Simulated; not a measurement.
Consider ZnGeAs2.

The calculation's input:

```
crystal:
  lattice:
    - [-2.835, 2.835, 5.575]
    - [2.835, -2.835, 5.575]
    - [2.835, 2.835, -5.575]
  atoms:
    - { symbol: As, position: [0.139, 0.625, 0.014] }
    - { symbol: As, position: [0.875, 0.861, 0.486] }
    - { symbol: As, position: [0.611, 0.125, 0.986] }
    - { symbol: As, position: [0.375, 0.389, 0.514] }
    - { symbol: Ge, position: [0.25, 0.75, 0.5] }
    - { symbol: Ge, position: [0.5, 0.5, 0.0] }
    - { symbol: Zn, position: [0.75, 0.25, 0.5] }
    - { symbol: Zn, position: [0.0, 0.0, 0.0] }
hamiltonian:
  xc: lda
  pseudopotentials: { kind: paw }
kpoints:
  mp_grid: { grid: [7, 7, 7] }
  band_path:
    path:
      - [[0.0, 0.0, 0.0], [0.5, -0.5, 0.0], [0.5, -0.5, 0.1292963864], [0.3146481932, -0.3146481932, 0.3146481932], [0.0, 0.0, 0.0], [0.5, 0.5, -0.5], [0.6853518068, 0.3146481932, -0.3146481932], [0.5, 0.0, 0.0], [0.75, -0.25, -0.25], [0.8707036136, 0.1292963864, -0.5], [0.5, 0.5, -0.5]]
      - [[0.5, -0.5, 0.0], [0.75, -0.25, -0.25]]
    npoints: 10
scf:
  occupations: { method: fermi_dirac, width: 0.05 }
  n_extra_bands: 20
output:
  forces: true
  stress: true
  eigenvalues: true
  fatbands: true
  write_density: true
  write_potential: true
  elf: true
  volumetric_format: npy
```

Command:

```sh
dft run input.yaml --threads 4 --pin off --max-ram 11264MiB --backend cpu --events-out ev --progress --plain --runs-dir out
```

Below, planes, directions and counts refer to the conventional cell (a = 5.67 Å, b = 5.67 Å, c = 11.15 Å, α = 90.00°, β = 90.00°, γ = 90.00°).

Space group I-42d; not relaxed (largest force 0.9 eV/Å).

Level of theory: Kohn-Sham DFT of a periodic cell, LDA, built-in PAW.

### What will maps of the valence pseudo-density and electron localisation function show?

Ge–As (2.40 Å): the density is about 0.57 e/Å³ at the midpoint; the ELF peaks at about 0.75 between the atoms; a covalent bond.
Zn–As (2.49 Å): the density is about 0.43 e/Å³ at the midpoint; the ELF peaks at about 0.75 between the atoms: a covalent bond.

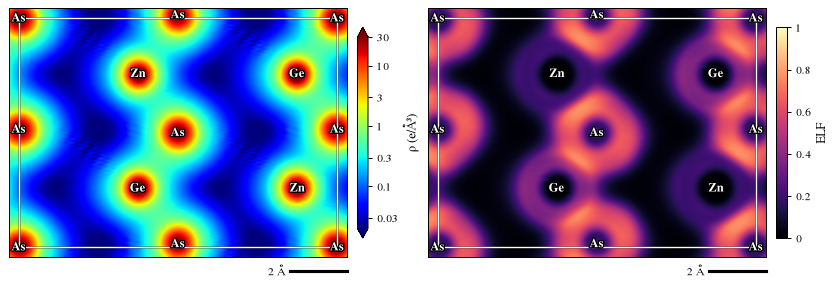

Computed valence pseudo-density and electron localisation function on the (11̄0) plane of the conventional cell, in this order. 

In a PAW calculation such maps are meaningful between the atoms, not at the nuclei.

Time and hardware: the LDA band structure behind this (8 atoms in its input) took 15 s on 4 threads of AMD EPYC 9R45 (Zen 5), with a peak memory of 1.4 GiB. The host was shared, and the program was a development build.
